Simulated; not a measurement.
**Run report: Au, geometry relaxation**

System: Au (1 atom in the cell).
Method: DFT PBE, scalar-relativistic, plane waves, PAW, no spin polarisation.

The structure was made by swapping elements on the sites of another compound; it need not be a known phase. It belongs to a series of runs on one base structure; here: Ag -> Au on all its sites, cell and atoms relaxed. Figures and captions count atoms from 1; the log counts them from 0 in places.

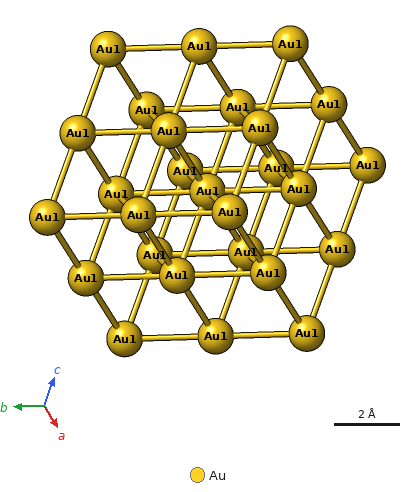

Figure 1. The input geometry (ball-and-stick view of the cell of the calculation, repeated 2 × 2 × 2, seen at an oblique angle; atoms are numbered from 1 in the order of the input).

Results in brief:

- outcome: converged
- space group (tolerance 0.01 Å): Im-3m (229)
- electrons treated: 19
- free energy: −13149.3089 eV
- Fermi energy: 19.245 eV
- gap on the k-point mesh: none (metallic)
- pressure: −0.01 GPa
- final volume: 17.99 Å³
- largest force (length of the vector) at the end: under 0.001 eV/Å
- final cell: a = 2.859 Å, b = 2.859 Å, c = 2.859 Å, α = 109.47°, β = 109.47°, γ = 109.47°
- hardware: 1 thread of AMD EPYC (Zen 3), 64 GiB of memory available, shared host
- wall time: 16 s
- peak memory: 0.39 GiB

Notes:

Spin–orbit coupling is left out, which matters for Au.

The input:
```yaml
crystal:
  lattice:
    - [-1.6532174684, 1.6532174684, 1.6532174684]
    - [1.6532174684, -1.6532174684, 1.6532174684]
    - [1.6532174684, 1.6532174684, -1.6532174684]
  atoms:
    - { symbol: Au, position: [0.0, 0.0, 0.0] }
basis:
  ecutwfc: 420
kpoints:
  mp_grid: { grid: [18, 18, 18] }
hamiltonian:
  xc: pbe
scf:
  occupations: { method: gaussian, width: 0.1 }
output:
  forces: true
  stress: true
  eigenvalues: true
  write_density: true
  write_potential: true
  elf: true
  volumetric_format: npy
relax:
  adjacent_minimum: "off"
  f_tol: 0.01
  max_steps: 60
  cell: { stress_tol: 0.1 }
```

Command:
```bash
dft run input.yaml --threads 1 --pin off --max-ram 2560MiB --backend cpu --events-out ev --progress --plain --runs-dir out
```

Output:
```
Engine: dft, x86_64-unknown-linux-gnu
Pseudopotentials: kind: paw
Pseudopotential: Au, paw, valence charge 19, recommended cutoff 420 eV (normal), Au.paw
Functional definition: PBE
  parameter kappa = 0.804
  parameter beta = 0.06672455060314922
  exchange = pbe_x(kappa = kappa, mu = beta*pi^2/3)
  correlation = pbe_c(beta = beta)
Crystal: 1 atoms, lattice volume = 18.074 Å³
Basis set: ecut = 420 eV, 369 PW (Γ), exchange–correlation on 40×40×40 points (8 copies of the dense FFT grid, shifted against one another)
Bands: 14, of which v1, the nominal top of the filled ones, is band 10 counted from 1 (9 counted from 0)
Symmetry: 48 space group operations
Space group: Im-3m (ITA 229), of the structure as read, at distance tolerance 2.6e-5 Å
k-points: 195 of 5832
Non-local potential: Au, projectors of the file, l = 0: 3, l = 1: 2, l = 2: 2, l = 3: 1
PAW form: soft (Blöchl's): semilocal exchange-correlation on the pseudo side does not see the compensation charge
PAW one-centre angular grid: Au, 590 points (default); XC on 64 Gauss nodes
Initial density: superposition of atomic densities (neutral atoms: chi_scale 0, normalization atom), corrected by the library's trained network
Initial wavefunctions: pseudopotential atomic-orbital guess
Functional: x = pbe(κ = 0.804, μ = 0.2195149727645171), c = pbe(β = 0.06672455060314922)
SCF iter   1: F=—  HF=-13149.308260 eV  |F-HF|=—  |Δ(HF+E_count)|=         —  Δρ=2.03e-3  dr2=1.53e-4  ethr=1.77e-3  ⟨swp⟩=4.5  Hψ=13618  notcnv=0
preconditioner: auto → none  [insulator: Δε(μ)=0.117 eV  Ē_g=15.653 eV  σ=0.100 eV  W_gap=0.58  n_scr=12 (ndim 8)  ℏωp=29.0 eV  f_vac=0.000  D(μ)=0.16/eV (n_scr^D=0)  ε∞_Penn≈4.4]
SCF iter   2: F=—  HF=-13149.308642 eV  |F-HF|=—  |Δ(HF+E_count)|=   3.82e-4  Δρ=9.72e-4  dr2=2.81e-5  ethr=8.07e-7  ⟨swp⟩=2.7  Hψ=5907  notcnv=0
SCF iter   3: F=—  HF=-13149.308696 eV  |F-HF|=—  |Δ(HF+E_count)|=   5.41e-5  Δρ=3.39e-4  dr2=6.68e-6  ethr=1.48e-7  ⟨swp⟩=2.0  Hψ=3716  notcnv=0
iter 4 did not close the SCF: its close was put off for the readings that it lacked (scf_convergence_deferred on its scf_iter line)
SCF iter   4: F=-13149.308702 eV  HF=-13149.308702 eV  |F-HF|=2.06e-8  |Δ(HF+E_count)|=   5.94e-6  Δρ=2.26e-5  dr2=2.89e-8  ethr=3.51e-8  ⟨swp⟩=2.0  Hψ=3721  notcnv=0
iter 5 did not close the SCF: its close was put off for the readings that it lacked (scf_convergence_deferred on its scf_iter line)
SCF iter   5: F=-13149.308702 eV  HF=-13149.308702 eV  |F-HF|=5.77e-10  |Δ(HF+E_count)|=   2.68e-8  Δρ=3.20e-6  dr2=1.39e-9  ethr=1.52e-10  ⟨swp⟩=2.1  Hψ=3887  notcnv=0
SCF iter   6: F=-13149.308702 eV  HF=-13149.308702 eV  |F-HF|=1.09e-11  |Δ(HF+E_count)|=  1.82e-12  Δρ=8.53e-7  dr2=9.37e-11  ethr=7.29e-12  ⟨swp⟩=5.3  Hψ=13302  notcnv=0
SCF 1 converged in 6 iterations: F = -13149.308702 eV  dr2 = 9.37e-11
  greatest PAW one-centre occupation: 1.000 electrons in one spin orbital (limit 2), on the Au atom at site 0 (counted from 0), in its partial waves of l = 0
relax step   1: F+E_penalty+E_count = -13149.30870182 eV  Δ(F+E_penalty+E_count) = +0.000e0 eV  max|allowed force component| = 0.000e0 eV/Å  Δτ_max = 0.0000 Å  P = -0.636 GPa  Ω = 18.074 Å³  (6 SCF iters, dr2 threshold 1.00e-7 eV, accepted)
Crystal: 1 atoms, lattice volume = 17.848 Å³
Initial density: handed on by an earlier stage of this run
Initial wavefunctions: those handed on with the density
iter 1 solved again at ethr=5.55e-7 eV; its pass at ethr=3.10e-3 eV (dr2=1.05e-4 eV) is discarded
SCF iter   1: F=—  HF=-13149.308489 eV  |F-HF|=—  |Δ(HF+E_count)|=         —  Δρ=9.01e-4  dr2=1.53e-4  ethr=5.55e-7  ⟨swp⟩=2.0  Hψ=18151  notcnv=0
preconditioner: auto → none  [insulator: Δε(μ)=0.119 eV  Ē_g=15.778 eV  σ=0.100 eV  W_gap=0.59  n_scr=12 (ndim 8)  ℏωp=29.2 eV  f_vac=0.000  D(μ)=0.13/eV (n_scr^D=0)  ε∞_Penn≈4.4]
SCF iter   2: F=—  HF=-13149.308455 eV  |F-HF|=—  |Δ(HF+E_count)|=   3.42e-5  Δρ=4.02e-4  dr2=1.26e-5  ethr=5.55e-7  ⟨swp⟩=2.0  Hψ=3810  notcnv=0
SCF iter   3: F=—  HF=-13149.308447 eV  |F-HF|=—  |Δ(HF+E_count)|=   7.25e-6  Δρ=1.60e-4  dr2=2.08e-6  ethr=6.61e-8  ⟨swp⟩=2.7  Hψ=4507  notcnv=0
SCF iter   4: F=-13149.308447 eV  HF=-13149.308447 eV  |F-HF|=6.61e-9  |Δ(HF+E_count)|=   1.66e-7  Δρ=3.29e-5  dr2=7.35e-8  ethr=5.26e-10  ⟨swp⟩=6.0  Hψ=14602  notcnv=0
SCF 2 converged in 4 iterations: F = -13149.308447 eV  dr2 = 7.35e-8
relax step   2: F+E_penalty+E_count = -13149.30844733 eV  Δ(F+E_penalty+E_count) = +2.545e-4 eV  max|allowed force component| = 0.000e0 eV/Å  Δτ_max = 0.0000 Å  P = +1.133 GPa  Ω = 17.848 Å³  energy of the carried Pulay correction = +7.720e-5 eV  (4 SCF iters, dr2 threshold 1.00e-7 eV, rejected (line search))
Crystal: 1 atoms, lattice volume = 17.992 Å³
iter 1 solved again at ethr=1.83e-7 eV; its pass at ethr=3.10e-3 eV (dr2=3.48e-5 eV) is discarded
SCF iter   1: F=—  HF=-13149.308921 eV  |F-HF|=—  |Δ(HF+E_count)|=         —  Δρ=5.58e-4  dr2=6.03e-5  ethr=1.83e-7  ⟨swp⟩=2.0  Hψ=17776  notcnv=0
eigensolver tolerance schedule calibrated: the retry pair's looser diagonalisation under-reported the residual by θ = 0.42 (0.10/decade); ethr = c·dr2/N_el runs at the constant in force after the calibration composes with the one it found (an armed cap, an earlier calibration), c = 1.0e-1
preconditioner: auto → none  [insulator: Δε(μ)=0.121 eV  Ē_g=15.706 eV  σ=0.100 eV  W_gap=0.59  n_scr=12 (ndim 8)  ℏωp=29.0 eV  f_vac=0.000  D(μ)=0.15/eV (n_scr^D=0)  ε∞_Penn≈4.4]
SCF iter   2: F=—  HF=-13149.308910 eV  |F-HF|=—  |Δ(HF+E_count)|=   1.13e-5  Δρ=2.46e-4  dr2=4.95e-6  ethr=1.83e-7  ⟨swp⟩=2.0  Hψ=3804  notcnv=0
SCF iter   3: F=—  HF=-13149.308896 eV  |F-HF|=—  |Δ(HF+E_count)|=   1.35e-5  Δρ=9.60e-5  dr2=7.58e-7  ethr=2.60e-8  ⟨swp⟩=2.7  Hψ=4476  notcnv=0
SCF iter   4: F=—  HF=-13149.308897 eV  |F-HF|=—  |Δ(HF+E_count)|=   5.69e-7  Δρ=1.66e-5  dr2=1.86e-8  ethr=3.98e-9  ⟨swp⟩=1.3  Hψ=2871  notcnv=0
SCF iter   5: F=—  HF=-13149.308897 eV  |F-HF|=—  |Δ(HF+E_count)|=   4.05e-9  Δρ=1.36e-6  dr2=1.03e-10  ethr=9.77e-11  ⟨swp⟩=2.7  Hψ=4469  notcnv=0
SCF iter   6: F=-13149.308897 eV  HF=-13149.308897 eV  |F-HF|=5.46e-12  |Δ(HF+E_count)|=  4.00e-11  Δρ=6.56e-8  dr2=7.33e-13  ethr=1.00e-12  ⟨swp⟩=5.0  Hψ=10044  notcnv=0
SCF 3 converged in 6 iterations: F = -13149.308897 eV  dr2 = 7.33e-13
relax step   3: F+E_penalty+E_count = -13149.30889659 eV  Δ(F+E_penalty+E_count) = -1.948e-4 eV  max|allowed force component| = 0.000e0 eV/Å  Δτ_max = 0.0000 Å  P = -0.014 GPa  Ω = 17.992 Å³  energy of the carried Pulay correction = +2.786e-5 eV  (6 SCF iters, accepted)
Initial wavefunctions: pseudopotential atomic-orbital guess (no wavefunctions were taken with the density)
iter 1 solved again at ethr=3.83e-10 eV; its pass at ethr=3.10e-3 eV (dr2=7.28e-8 eV) is discarded
SCF iter   1: F=—  HF=-13149.308869 eV  |F-HF|=—  |Δ(HF+E_count)|=         —  Δρ=1.20e-5  dr2=4.52e-9  ethr=3.83e-10  ⟨swp⟩=4.1  Hψ=23303  notcnv=0
preconditioner: auto → none  [insulator: Δε(μ)=0.119 eV  Ē_g=15.702 eV  σ=0.100 eV  W_gap=0.59  n_scr=12 (ndim 8)  ℏωp=29.0 eV  f_vac=0.000  D(μ)=0.15/eV (n_scr^D=0)  ε∞_Penn≈4.4]
SCF iter   2: F=—  HF=-13149.308868 eV  |F-HF|=—  |Δ(HF+E_count)|=   4.00e-7  Δρ=5.53e-6  dr2=9.55e-10  ethr=2.38e-11  ⟨swp⟩=2.5  Hψ=4565  notcnv=0
SCF iter   3: F=—  HF=-13149.308868 eV  |F-HF|=—  |Δ(HF+E_count)|=  6.84e-10  Δρ=1.54e-6  dr2=2.31e-10  ethr=5.03e-12  ⟨swp⟩=2.1  Hψ=3828  notcnv=0
SCF iter   4: F=-13149.308868 eV  HF=-13149.308868 eV  |F-HF|=3.64e-12  |Δ(HF+E_count)|=    0.00e0  Δρ=3.12e-7  dr2=3.86e-12  ethr=1.00e-12  ⟨swp⟩=3.7  Hψ=11588  notcnv=0
SCF 4 converged in 4 iterations: F = -13149.308868 eV  dr2 = 3.86e-12
relax step   4: F+E_penalty+E_count = -13149.30886837 eV  Δ(F+E_penalty+E_count) = +2.822e-5 eV  max|allowed force component| = 0.000e0 eV/Å  Δτ_max = 0.0000 Å  P = -0.013 GPa  Ω = 17.992 Å³  stress off target by 1.33e-2 GPa  SCF on the basis re-selected at this cell (its energy is not comparable with the rows above)  (4 SCF iters)
```

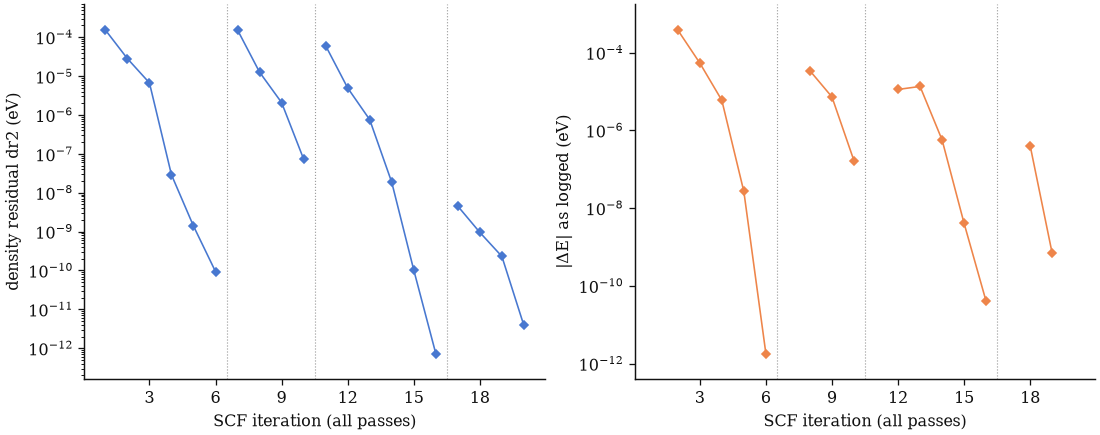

Figure 2. Convergence of the self-consistent field: density residual dr2 and size of the energy change against the SCF iteration. The dotted lines part the SCF passes of the relaxation: geometry steps, rejected trials and re-solves on a re-selected basis. The passes take 6, 4, 6 and 4 iterations.

```
basis re-selected at this cell: Δ(F+E_penalty+E_count) = +2.822e-5 eV, ΔP = +0.000 GPa vs the last step (what re-selecting the basis moved, of the pressure what is left beyond the Pulay correction that the steps carried, after the strain that the cell walked since its last selection, with what the two solves' SCF thresholds leave and, on support functions, any second-order correction that the steps lacked; it is no measure of the basis error at this ecutwfc). This SCF's stress stands 1.33e-2 GPa from its target on what of the cell is left free (relax.cell.stress_tol is 1.00e-1 GPa) and its largest allowed force component is 0.00e0 eV/Å (relax.f_tol is 1.00e-2 eV/Å): within both
SCF converged after 4 iterations
Free energy (F): -13149.308868 eV
Harris-Foulkes:  -13149.308868 eV  (|F-HF|=3.64e-12)
Internal energy: -13149.308106 eV  (E = F + TS)
E sigma→0 (E₀):  -13149.308487 eV
Entropy (-TS):   -0.000763 eV (-0.763 meV/atom)
Fermi energy:    19.244915 eV
--- Per-component energies (eV) ---
  E_band       = -230.668766
  E_kinetic    = 604.107409
  E_local      = -1783.705757  (includes V_loc(G=0)·N_el)
  E_nonlocal   = 74.230642
  E_hartree    = 755.514224
  E_xc         = -227.693325
  E_vxc        = -274.800894  (∫ρ·V_xc dr)
  E_paw        = -9706.685012  (= ΣΔE_a)
  E_vpaw       = -361.530014  (= ΣTr[D̂ρ^β])
  E_aug_tail   = 0.001434  (compensation charges beyond the density's cutoff)
  E_ewald      = -2865.077721
  E_smearing   = -0.000763  (= −TS)
  E_closure    = 0.000000  (closes the sum)
  Σ components = -13149.308868   (vs F -13149.308868, Δ=0.00e0)
--- Forces (eV/Å), atoms counted from 1 ---
  atom   1  Au    -0.00000000     0.00000000     0.00000000
  max |Σ_I F_I| component: 9.45e-32 eV/Å
--- Stress (GPa, compression-positive) ---
       -0.013277      -0.000000       0.000000
        0.000000      -0.013277       0.000000
       -0.000000       0.000000      -0.013277
  P = ⅓ Tr σ = -0.0133 GPa (-0.133 kbar)
--- Band table (eV; the first three rows and the last of 195) ---
  k-point 0: bands = ["-86.1101", "-37.4709", "-37.4709", "-37.4709", "9.8826", "14.5965", "14.5965", "14.5965", "16.3746", "16.3746", "35.6286", "35.6286", "35.6286", "42.5515"]
  k-point 1: bands = ["-86.1098", "-37.4765", "-37.4730", "-37.4709", "9.9918", "14.5631", "14.6001", "14.6712", "16.3343", "16.3770", "35.5988", "35.6532", "35.7618", "41.2951"]
  k-point 2: bands = ["-86.1089", "-37.4925", "-37.4788", "-37.4706", "10.3109", "14.4684", "14.6075", "14.8914", "16.2354", "16.3847", "35.2959", "35.6196", "36.1497", "39.6411"]
  k-point 194: bands = ["-86.0916", "-37.6117", "-37.6117", "-37.6117", "12.8151", "12.8151", "17.4341", "17.4341", "17.4341", "25.4343", "25.4343", "25.4343", "28.3051", "34.5787"]
--- Relaxed structure (3 steps of the walk, 2 accepted, 1 SCFs on fresh bases) ---
  F+E_penalty+E_count = -13149.30886837 eV   max|allowed force component| = 0.000e0 eV/Å   (the final SCF, on the basis selected at the relaxed cell)
  cell:  # Å, volume = 17.9919 Å³
    - [-1.6507165991358996, 1.6507165991358996, 1.6507165991358996]
    - [1.6507165991358996, -1.6507165991358996, 1.6507165991358996]
    - [1.6507165991358996, 1.6507165991358996, -1.6507165991358996]
  atoms:
    - { symbol: Au, position: [0.0, 0.0, 0.0] }
```

Trajectory as extended XYZ (Å, eV, eV/Å), 4 frames, from step=1 to step=4:
```
1
Lattice="-1.6532 1.6532 1.6532 1.6532 -1.6532 1.6532 1.6532 1.6532 -1.6532" Properties=species:S:1:pos:R:3:forces:R:3 step=1 energy=-13149.30870 pressure_GPa=-0.64
Au    0.0000    0.0000    0.0000    0.0000   0.0000   0.0000
1
Lattice="-1.6463 1.6463 1.6463 1.6463 -1.6463 1.6463 1.6463 1.6463 -1.6463" Properties=species:S:1:pos:R:3:forces:R:3 step=2 energy=-13149.30845 pressure_GPa=1.13 accepted=F
Au    0.0000    0.0000    0.0000    0.0000   0.0000   0.0000
1
Lattice="-1.6507 1.6507 1.6507 1.6507 -1.6507 1.6507 1.6507 1.6507 -1.6507" Properties=species:S:1:pos:R:3:forces:R:3 step=3 energy=-13149.30890 pressure_GPa=-0.01
Au    0.0000    0.0000    0.0000    0.0000   0.0000   0.0000
1
Lattice="-1.6507 1.6507 1.6507 1.6507 -1.6507 1.6507 1.6507 1.6507 -1.6507" Properties=species:S:1:pos:R:3:forces:R:3 step=4 energy=-13149.30887 pressure_GPa=-0.01
Au    0.0000    0.0000    0.0000    0.0000   0.0000   0.0000
```

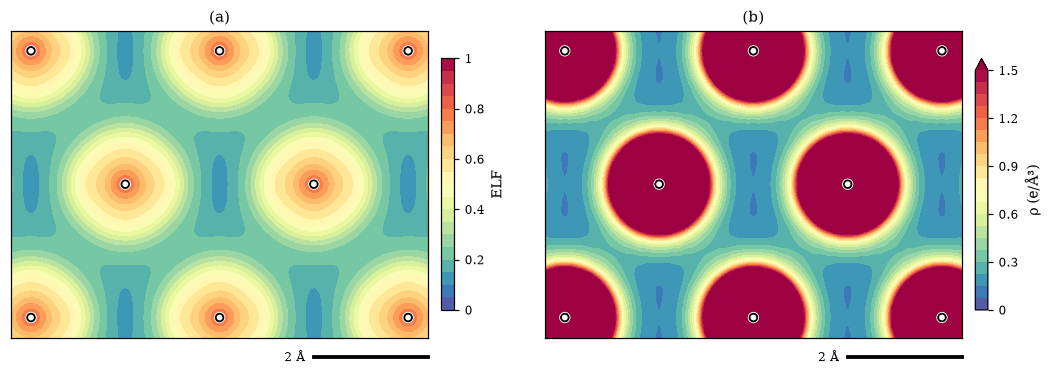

Figure 3. (a) electron localisation function; (b) valence electron density on the (011) plane of the conventional cell. Circles mark the nuclei in the plane (Au). Atoms in the plane: Au. Au–Au (2.86 Å): the density is about 0.29 e/Å³ at the midpoint; the ELF is about 0.20 at the midpoint (no shared electron pair). Away from the nuclei the density in this plane falls to 0.15 e/Å³ at its lowest. The strong features right at Au lie inside the PAW spheres (semicore, d or f shells) and say nothing about bonding. The fields are those of the smooth PAW valence density.

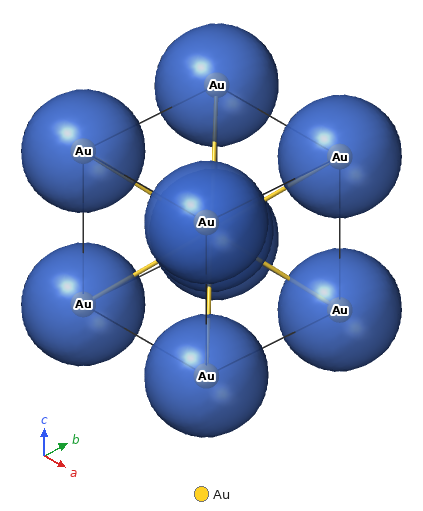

Figure 4. Isosurface of the valence charge density (pseudo) at 0.5 e/Å³ (blue), seen at an oblique angle. Sticks mark near contacts. The outline is the cell set on symmetry axes. At this value the density breaks into separate islands; it holds about 85 % of the electrons treated as valence (semicore included). It is pinched off along the Au–Au (2.86 Å) contacts. On the grid the lowest density along these lines, outside the cores, is 0.3 e/Å³ (Au–Au, 2.86 Å).
